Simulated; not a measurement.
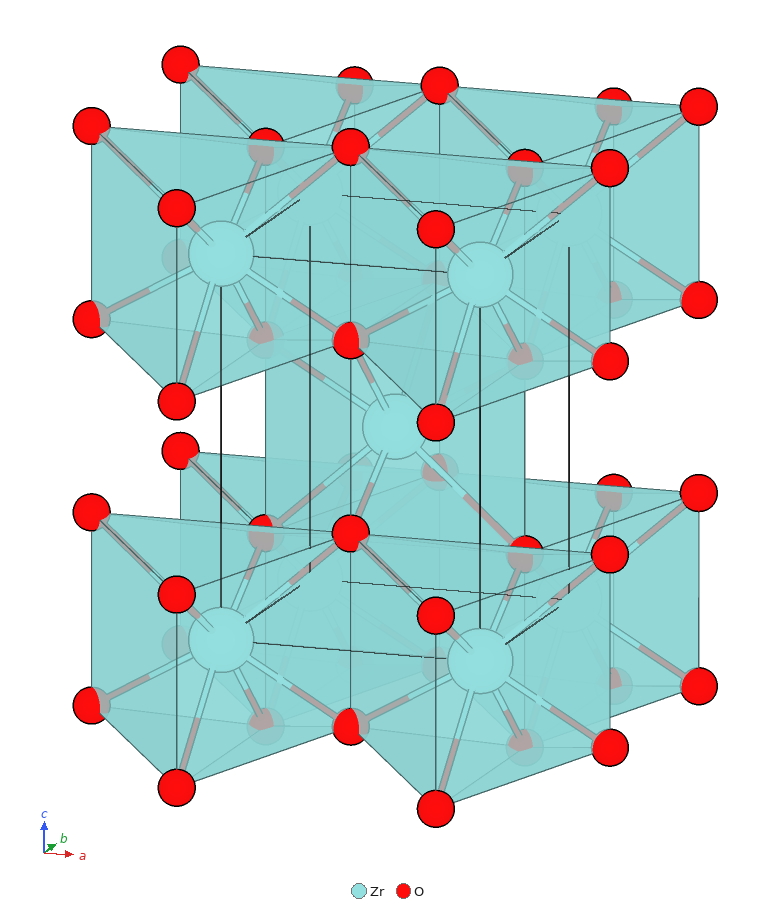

An orthographic polyhedral view of the structure, slightly off an axis. The conventional unit cell is outlined; an atom on or near a face, edge or corner is repeated at each equivalent position. Some neighbours outside the box are added.

ZrO2, space group P4_2/nmc (No. 137), a = 3.601 Å, b = 3.601 Å, c = 5.227 Å, α = 90.00°, β = 90.00°, γ = 90.00°. Provenance: a structure as deposited in the Crystallography Open Database. Earlier steps of the study may have refined or changed the cell and positions. The program was used for an electronic-structure calculation on it.

This one geometry was computed with an electronic-structure code (DFT, plane waves, PAW) at six levels of theory: PBE0, r2SCAN, PBE, PBE with spin-orbit coupling, dielectric-dependent PBE0 (fraction 1/eps_inf of PBE) and HSE06. It was relaxed beforehand with r2SCAN.

Question: Which level gives the highest pressure at this volume, and what does that say about its equilibrium volume?

Answer: Highest: PBE (3.9 GPa) and PBE with spin-orbit coupling (3.9 GPa), which points to the largest equilibrium volume. Lowest, with the smallest volume: PBE0 (-2.6 GPa) and HSE06 (-2.6 GPa). Levels within 0.5 GPa of each other can't be told apart.

Question: How does the band gap change with the level of theory?

Answer: PBE with spin-orbit coupling: a gap of 4.06 eV, indirect; PBE: a gap of 4.06 eV, indirect; r2SCAN: a gap of 4.60 eV, indirect; HSE06: a gap of 5.71 eV, indirect; dielectric-dependent PBE0 (fraction 1/eps_inf of PBE): a gap of 5.80 eV, indirect; PBE0: a gap of 6.47 eV, indirect.

Question: Collect the results in a table.

Answer:
| level | cutoff (eV) | k-mesh of the run's cell | gap (eV) | pressure (GPa) |
| --- | --- | --- | --- | --- |
| PBE0 | 420 | 4×4×4 | 6.47 | -2.6 |
| r2SCAN | 500 | 8×8×6 | 4.60 | 0.0 |
| PBE | 420 | 8×8×6 | 4.06 | 3.9 |
| PBE with spin-orbit coupling | 420 | 8×8×6 | 4.06 | 3.9 |
| dielectric-dependent PBE0 (fraction 1/eps_inf of PBE) | 420 | 4×4×4 | 5.80 | -0.9 |
| HSE06 | 420 | 4×4×4 | 5.71 | -2.6 |

Gaps are taken on the k-mesh, the band path or extra points of each run.

Cost: 6 timed runs behind this (inputs of 6 atoms) needed 3 to 51 s of wall time each (median 31 s), on 4 threads of Arm Neoverse V1. Of these: PBE band structure, 3 s; r2SCAN single point, 5.4 s; PBE0 single point, 41 s; HSE06 single point, 41 s. Launch command: `dft run input.yaml --threads 4 --pin off --max-ram 7372MiB --backend cpu --events-out ev --progress --plain --runs-dir out`. Each time covers all that its run computed. The hosts were shared, so the times are rough. The program was a development build.
